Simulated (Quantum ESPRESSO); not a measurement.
# Run report: As, band-structure run (part 1 of 3)

The run: band-structure run of As (R-3m, 2 atoms in the cell). Method and program: Kohn-Sham DFT of a periodic cell, PBEsol, PseudoDojo 0.4.1 SR PBEsol standard, no spin polarisation (Quantum ESPRESSO 7.5).

The structure derives from an entry of the Crystallography Open Database.

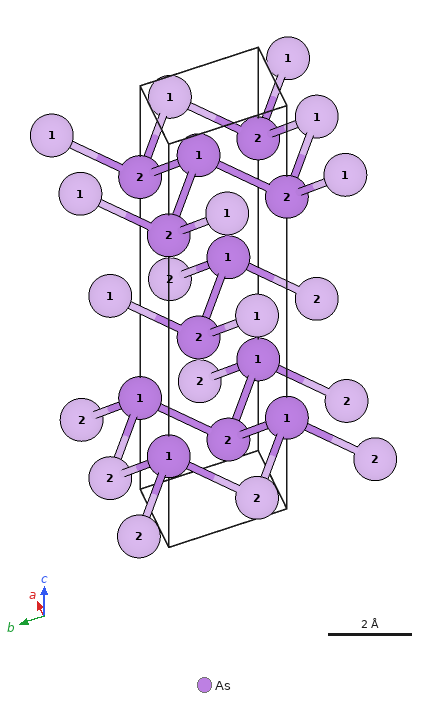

The structure as given in the input (ball-and-stick view of the cell 3 times as large as that of the calculation, set on its symmetry axes, seen at an oblique angle; neighbours outside the cell are drawn fainter; atoms are numbered from 1 in the order of the input). Near neighbours in the crystal (not all of them lie inside the picture): As has 3 As at 2.51 Å.

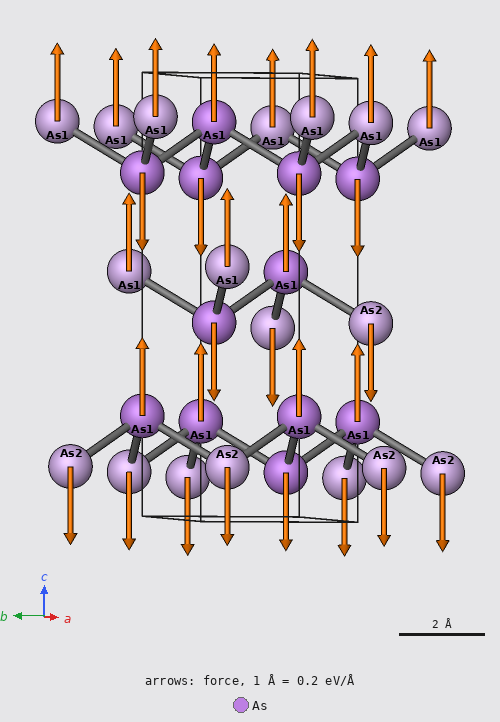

Forces on the atoms as orange arrows (ball-and-stick view of the cell 3 times as large as that of the calculation, set on its symmetry axes, seen at an oblique angle; neighbours outside the cell are drawn fainter; atoms are numbered from 1 in the order of the input). The largest act on As1, As2 (0.38 eV/Å). The geometry is not a stationary point of this energy.

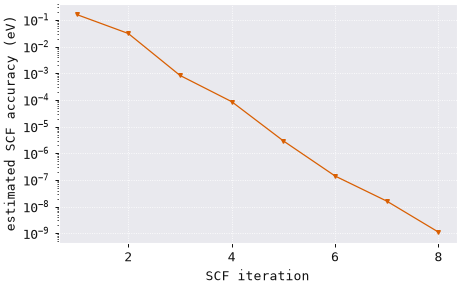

Convergence of the self-consistent field: estimated SCF accuracy against the iteration. The field takes 8 iterations in all.

The input and output of the run follow.

Input file:
```
&CONTROL
  calculation = 'scf'
  prefix = 'pwscf'
  outdir = './tmp'
  pseudo_dir = './pseudo'
  tprnfor = .true.
  tstress = .true.
  disk_io = 'low'
/
&SYSTEM
  ibrav = 0
  nat = 2
  ntyp = 1
  ecutwfc = 84
  nbnd = 22
  occupations = 'smearing'
  smearing = 'fd'
  degauss = 0.00367493
/
&ELECTRONS
  conv_thr = 4d-10
  electron_maxstep = 120
  mixing_beta = 0.5
/
ATOMIC_SPECIES
As    74.9216 As.upf
CELL_PARAMETERS angstrom
   1.8807968987    1.0858785957    3.5140619945
  -1.8807968987    1.0858785957    3.5140619945
   0.0000000000   -2.1717571915    3.5140619945
ATOMIC_POSITIONS crystal
As     0.2260000000    0.2260000000    0.2260000000
As     0.7740000000    0.7740000000    0.7740000000
K_POINTS automatic
9 9 9 0 0 0
```

File pp_density.in:
```
&INPUTPP
  prefix = 'pwscf'
  outdir = './tmp'
  filplot = 'density.dat'
  plot_num = 0
/
&PLOT
  nfile = 1
  filepp(1) = 'density.dat'
  iflag = 3
  output_format = 6
  fileout = 'density.cube'
/
```

File pp_potential.in:
```
&INPUTPP
  prefix = 'pwscf'
  outdir = './tmp'
  filplot = 'potential.dat'
  plot_num = 11
/
&PLOT
  nfile = 1
  filepp(1) = 'potential.dat'
  iflag = 3
  output_format = 6
  fileout = 'potential.cube'
/
```

File pp_elf.in:
```
&INPUTPP
  prefix = 'pwscf'
  outdir = './tmp'
  filplot = 'elf.dat'
  plot_num = 8
/
&PLOT
  nfile = 1
  filepp(1) = 'elf.dat'
  iflag = 3
  output_format = 6
  fileout = 'elf.cube'
/
```

File bands.in:
```
&CONTROL
  calculation = 'bands'
  prefix = 'pwscf'
  outdir = './tmp'
  pseudo_dir = './pseudo'
  disk_io = 'low'
  verbosity = 'high'
/
&SYSTEM
  ibrav = 0
  nat = 2
  ntyp = 1
  ecutwfc = 84
  nbnd = 22
  occupations = 'smearing'
  smearing = 'fd'
  degauss = 0.00367493
/
&ELECTRONS
  conv_thr = 1d-08
  electron_maxstep = 120
  mixing_beta = 0.5
  diago_full_acc = .true.
/
ATOMIC_SPECIES
As    74.9216 As.upf
CELL_PARAMETERS angstrom
   1.8807968987    1.0858785957    3.5140619945
  -1.8807968987    1.0858785957    3.5140619945
   0.0000000000   -2.1717571915    3.5140619945
ATOMIC_POSITIONS crystal
As     0.2260000000    0.2260000000    0.2260000000
As     0.7740000000    0.7740000000    0.7740000000
K_POINTS crystal
60
 0.0000000000  0.0000000000  0.0000000000 1
 0.0625000000  0.0000000000  0.0000000000 1
 0.1250000000  0.0000000000  0.0000000000 1
 0.1875000000  0.0000000000  0.0000000000 1
 0.2500000000  0.0000000000  0.0000000000 1
 0.3125000000  0.0000000000  0.0000000000 1
 0.3750000000  0.0000000000  0.0000000000 1
 0.4375000000  0.0000000000  0.0000000000 1
 0.5000000000  0.0000000000  0.0000000000 1
 0.5000000000  0.0383874312 -0.0383874312 1
 0.5000000000  0.0767748624 -0.0767748624 1
 0.5000000000  0.1151622936 -0.1151622936 1
 0.5000000000  0.1535497248 -0.1535497248 1
 0.5000000000  0.1919371561 -0.1919371561 1
 0.5000000000  0.2303245873 -0.2303245873 1
 0.7696754127  0.5000000000  0.2303245873 1
 0.7311503538  0.5000000000  0.2688496462 1
 0.6926252948  0.5000000000  0.3073747052 1
 0.6541002358  0.5000000000  0.3458997642 1
 0.6155751769  0.5000000000  0.3844248231 1
 0.5770501179  0.5000000000  0.4229498821 1
 0.5385250590  0.5000000000  0.4614749410 1
 0.5000000000  0.5000000000  0.5000000000 1
 0.4285714286  0.4285714286  0.4285714286 1
 0.3571428571  0.3571428571  0.3571428571 1
 0.2857142857  0.2857142857  0.2857142857 1
 0.2142857143  0.2142857143  0.2142857143 1
 0.1428571429  0.1428571429  0.1428571429 1
 0.0714285714  0.0714285714  0.0714285714 1
 0.0000000000  0.0000000000  0.0000000000 1
 0.0365162294  0.0000000000 -0.0365162294 1
 0.0730324587  0.0000000000 -0.0730324587 1
 0.1095486881  0.0000000000 -0.1095486881 1
 0.1460649175  0.0000000000 -0.1460649175 1
 0.1825811468  0.0000000000 -0.1825811468 1
 0.2190973762  0.0000000000 -0.2190973762 1
 0.2556136055  0.0000000000 -0.2556136055 1
 0.2921298349  0.0000000000 -0.2921298349 1
 0.3286460643  0.0000000000 -0.3286460643 1
 0.3651622936  0.0000000000 -0.3651622936 1
 0.6348377064  0.3651622936  0.0000000000 1
 0.5898918042  0.4101081958  0.0000000000 1
 0.5449459021  0.4550540979  0.0000000000 1
 0.5000000000  0.5000000000  0.0000000000 1
 0.5674188532  0.5674188532  0.1151622936 1
 0.6348377064  0.6348377064  0.2303245873 1
 0.6155751769  0.6155751769  0.2688496462 1
 0.5963126474  0.5963126474  0.3073747052 1
 0.5770501179  0.5770501179  0.3458997642 1
 0.5577875884  0.5577875884  0.3844248231 1
 0.5385250590  0.5385250590  0.4229498821 1
 0.5192625295  0.5192625295  0.4614749410 1
 0.5000000000  0.5000000000  0.5000000000 1
 0.5000000000  0.0000000000  0.0000000000 1
 0.5449459021  0.0608603823  0.0608603823 1
 0.5898918042  0.1217207645  0.1217207645 1
 0.6348377064  0.1825811468  0.1825811468 1
 0.6797836085  0.2434415291  0.2434415291 1
 0.7247295106  0.3043019114  0.3043019114 1
 0.7696754127  0.3651622936  0.3651622936 1
```

Run as:
```bash
OMP_NUM_THREADS=1 pw.x -in pw.in > pw.out
OMP_NUM_THREADS=1 pp.x -in pp_density.in > pp_density.out
OMP_NUM_THREADS=1 pp.x -in pp_potential.in > pp_potential.out
OMP_NUM_THREADS=1 pp.x -in pp_elf.in > pp_elf.out
OMP_NUM_THREADS=1 pw.x -in bands.in > bands.out
```

What the program printed:
```
This program is part of the open-source Quantum ESPRESSO suite
     for quantum simulation of materials; please cite
         "P. Giannozzi et al., J. Phys.:Condens. Matter 21 395502 (2009);
         "P. Giannozzi et al., J. Phys.:Condens. Matter 29 465901 (2017);
         "P. Giannozzi et al., J. Chem. Phys. 152 154105 (2020);
          URL
     in publications or presentations arising from this work. More details at

     Message from routine setup:
     using ibrav=0 with symmetry is DISCOURAGED, use correct ibrav instead

     G-vector sticks info
     --------------------
     sticks:   dense  smooth     PW     G-vecs:    dense   smooth      PW
     Sum        1317    1317    401                30201    30201    5055

     Using Slab Decomposition

     bravais-lattice index     =            0
     lattice parameter (alat)  =       7.8065  a.u.
     unit-cell volume          =     290.5899 (a.u.)^3
     number of atoms/cell      =            2
     number of atomic types    =            1
     number of electrons       =        30.00
     number of Kohn-Sham states=           22
     kinetic-energy cutoff     =      84.0000  Ry
     charge density cutoff     =     336.0000  Ry
     scf convergence threshold =      4.0E-10
     mixing beta               =       0.5000
     number of iterations used =            8  plain     mixing
     Exchange-correlation= PBESOL
                           (   1   4  10   8   0   0   0)

     celldm(1)=   7.806459  celldm(2)=   0.000000  celldm(3)=   0.000000
     celldm(4)=   0.000000  celldm(5)=   0.000000  celldm(6)=   0.000000

     crystal axes: (cart. coord. in units of alat)
               a(1) = (   0.455289   0.262861   0.850656 )
               a(2) = (  -0.455289   0.262861   0.850656 )
               a(3) = (   0.000000  -0.525722   0.850656 )

     reciprocal axes: (cart. coord. in units 2 pi/alat)
               b(1) = (  1.098205  0.634049  0.391854 )
               b(2) = ( -1.098205  0.634049  0.391854 )
               b(3) = (  0.000000 -1.268098  0.391854 )

     PseudoPot. # 1 for As read from file:
     As.upf
     Pseudo is Norm-conserving + core correction, Zval = 15.0
     Generated using ONCVPSP code by D. R. Hamann
     Using radial grid of 1342 points,  6 beta functions with:
                l(1) =   0
                l(2) =   0
                l(3) =   1
                l(4) =   1
                l(5) =   2
                l(6) =   2

     atomic species   valence    mass     pseudopotential
     As               15.00    74.92160     As( 1.00)

     12 Sym. Ops., with inversion, found

   Cartesian axes

     site n.     atom                  positions (alat units)
         1        As     tau(   1) = (  -0.0000000  -0.0000000   0.5767451  )
         2        As     tau(   2) = (   0.0000000  -0.0000000   1.9752244  )

     number of k points=    85  Fermi-Dirac smearing, width (Ry)=  0.0037
                       cart. coord. in units 2pi/alat
        k(    1) = (   0.0000000   0.0000000   0.0000000), wk =   0.0027435
        k(    2) = (   0.0000000  -0.1408997   0.0435394), wk =   0.0164609
        k(    3) = (   0.0000000  -0.2817995   0.0870787), wk =   0.0164609
        k(    4) = (   0.0000000  -0.4226992   0.1306181), wk =   0.0164609
        k(    5) = (   0.0000000  -0.5635989   0.1741574), wk =   0.0164609
        k(    6) = (  -0.1220227  -0.0704499   0.0870787), wk =   0.0164609
        k(    7) = (  -0.1220227  -0.2113496   0.1306181), wk =   0.0329218
        k(    8) = (  -0.1220227  -0.3522493   0.1741574), wk =   0.0329218
        k(    9) = (  -0.1220227  -0.4931491   0.2176968), wk =   0.0329218
        k(   10) = (  -0.1220227   0.6340488  -0.1306181), wk =   0.0329218
        k(   11) = (  -0.1220227   0.4931491  -0.0870787), wk =   0.0329218
        k(   12) = (  -0.1220227   0.3522493  -0.0435394), wk =   0.0329218
        k(   13) = (  -0.1220227   0.2113496   0.0000000), wk =   0.0164609
        k(   14) = (  -0.2440455  -0.1408997   0.1741574), wk =   0.0164609
        k(   15) = (  -0.2440455  -0.2817995   0.2176968), wk =   0.0329218
        k(   16) = (  -0.2440455  -0.4226992   0.2612361), wk =   0.0329218
        k(   17) = (  -0.2440455   0.7044986  -0.0870787), wk =   0.0329218
        k(   18) = (  -0.2440455   0.5635989  -0.0435394), wk =   0.0329218
        k(   19) = (  -0.2440455   0.4226992   0.0000000), wk =   0.0164609
        k(   20) = (  -0.3660682  -0.2113496   0.2612361), wk =   0.0164609
        k(   21) = (  -0.3660682  -0.3522493   0.3047755), wk =   0.0329218
        k(   22) = (  -0.3660682   0.7749485  -0.0435394), wk =   0.0329218
        k(   23) = (  -0.3660682   0.6340488   0.0000000), wk =   0.0164609
        k(   24) = (  -0.4880910  -0.2817995   0.3483149), wk =   0.0164609
        k(   25) = (  -0.4880910   0.8453984   0.0000000), wk =   0.0164609
        k(   26) = (  -0.0000000  -0.0000000   0.1306181), wk =   0.0054870
        k(   27) = (  -0.0000000  -0.1408997   0.1741574), wk =   0.0164609
        k(   28) = (  -0.0000000  -0.2817995   0.2176968), wk =   0.0164609
        k(   29) = (  -0.0000000  -0.4226992   0.2612361), wk =   0.0164609
        k(   30) = (  -0.0000000   0.7044986  -0.0870787), wk =   0.0164609
        k(   31) = (  -0.0000000   0.5635989  -0.0435394), wk =   0.0164609
        k(   32) = (  -0.0000000   0.4226992   0.0000000), wk =   0.0164609
        k(   33) = (  -0.0000000   0.2817995   0.0435394), wk =   0.0164609
        k(   34) = (  -0.1220227  -0.0704499   0.2176968), wk =   0.0164609
        k(   35) = (  -0.1220227  -0.2113496   0.2612361), wk =   0.0329218
        k(   36) = (  -0.1220227  -0.3522493   0.3047755), wk =   0.0329218
        k(   37) = (  -0.1220227   0.7749485  -0.0435394), wk =   0.0329218
        k(   38) = (  -0.1220227   0.6340488   0.0000000), wk =   0.0329218
        k(   39) = (  -0.1220227   0.4931491   0.0435394), wk =   0.0329218
        k(   40) = (  -0.1220227   0.3522493   0.0870787), wk =   0.0329218
        k(   41) = (  -0.2440455  -0.1408997   0.3047755), wk =   0.0164609
        k(   42) = (  -0.2440455  -0.2817995   0.3483149), wk =   0.0329218
        k(   43) = (  -0.2440455   0.8453984   0.0000000), wk =   0.0329218
        k(   44) = (  -0.2440455   0.7044986   0.0435394), wk =   0.0329218
        k(   45) = (  -0.2440455   0.5635989   0.0870787), wk =   0.0329218
        k(   46) = (  -0.2440455   0.4226992   0.1306181), wk =   0.0329218
        k(   47) = (  -0.3660682  -0.2113496   0.3918542), wk =   0.0164609
        k(   48) = (  -0.3660682   0.9158482   0.0435394), wk =   0.0329218
        k(   49) = (  -0.3660682   0.7749485   0.0870787), wk =   0.0329218
        k(   50) = (  -0.3660682   0.6340488   0.1306181), wk =   0.0329218
        k(   51) = (  -0.3660682   0.4931491   0.1741574), wk =   0.0329218
        k(   52) = (   0.6101137   0.3522493  -0.3047755), wk =   0.0164609
        k(   53) = (   0.6101137   0.2113496  -0.2612361), wk =   0.0329218
        k(   54) = (   0.6101137   0.0704499  -0.2176968), wk =   0.0329218
        k(   55) = (   0.4880910   0.2817995  -0.2176968), wk =   0.0164609
        k(   56) = (   0.4880910   0.1408997  -0.1741574), wk =   0.0329218
        k(   57) = (   0.3660682   0.2113496  -0.1306181), wk =   0.0164609
        k(   58) = (  -0.0000000  -0.0000000   0.2612361), wk =   0.0054870
        k(   59) = (  -0.0000000  -0.1408997   0.3047755), wk =   0.0164609
        k(   60) = (  -0.0000000  -0.2817995   0.3483149), wk =   0.0164609
        k(   61) = (  -0.0000000   0.8453984   0.0000000), wk =   0.0164609
        k(   62) = (  -0.0000000   0.7044986   0.0435394), wk =   0.0164609
        k(   63) = (  -0.0000000   0.5635989   0.0870787), wk =   0.0164609
        k(   64) = (  -0.1220227  -0.0704499   0.3483149), wk =   0.0164609
        k(   65) = (  -0.1220227  -0.2113496   0.3918542), wk =   0.0329218
        k(   66) = (  -0.1220227   0.9158482   0.0435394), wk =   0.0329218
        k(   67) = (  -0.1220227   0.7749485   0.0870787), wk =   0.0329218
        k(   68) = (  -0.1220227   0.6340488   0.1306181), wk =   0.0329218
        k(   69) = (  -0.2440455  -0.1408997   0.4353936), wk =   0.0164609
        k(   70) = (  -0.2440455   0.9862981   0.0870787), wk =   0.0329218
        k(   71) = (  -0.2440455   0.8453984   0.1306181), wk =   0.0329218
        k(   72) = (  -0.2440455   0.7044986   0.1741574), wk =   0.0329218
        k(   73) = (   0.7321365   0.4226992  -0.2612361), wk =   0.0164609
        k(   74) = (   0.7321365   0.2817995  -0.2176968), wk =   0.0329218
        k(   75) = (   0.6101137   0.3522493  -0.1741574), wk =   0.0164609
        k(   76) = (  -0.0000000   0.0000000   0.3918542), wk =   0.0054870
        k(   77) = (  -0.0000000  -0.1408997   0.4353936), wk =   0.0164609
        k(   78) = (  -0.0000000   0.9862981   0.0870787), wk =   0.0164609
        k(   79) = (  -0.0000000   0.8453984   0.1306181), wk =   0.0164609
        k(   80) = (  -0.1220227  -0.0704499   0.4789329), wk =   0.0164609
        k(   81) = (  -0.1220227   1.0567480   0.1306181), wk =   0.0329218
        k(   82) = (  -0.1220227   0.9158482   0.1741574), wk =   0.0329218
        k(   83) = (   0.8541592   0.4931491  -0.2176968), wk =   0.0164609
        k(   84) = (  -0.0000000  -0.0000000   0.5224723), wk =   0.0054870
        k(   85) = (  -0.0000000   1.1271978   0.1741574), wk =   0.0164609

     Dense  grid:    30201 G-vectors     FFT dimensions: (  45,  45,  45)

     Initial potential from superposition of free atoms

     starting charge      29.9996, renormalised to      30.0000
     Starting wfcs are   18 randomized atomic wfcs +    4 random wfcs

     Self-consistent Calculation

     iteration #  1     ecut=    84.00 Ry     beta= 0.50
     Davidson diagonalization with overlap
     ethr =  1.00E-02,  avg # of iterations =  5.9

     Threshold (ethr) on eigenvalues was too large:
     Diagonalizing with lowered threshold
```

Run time: the PBEsol band structure behind this (2 atoms in its input) took 3 min (wall time) on one thread of Arm Neoverse V1. The host was shared, so the time is rough.
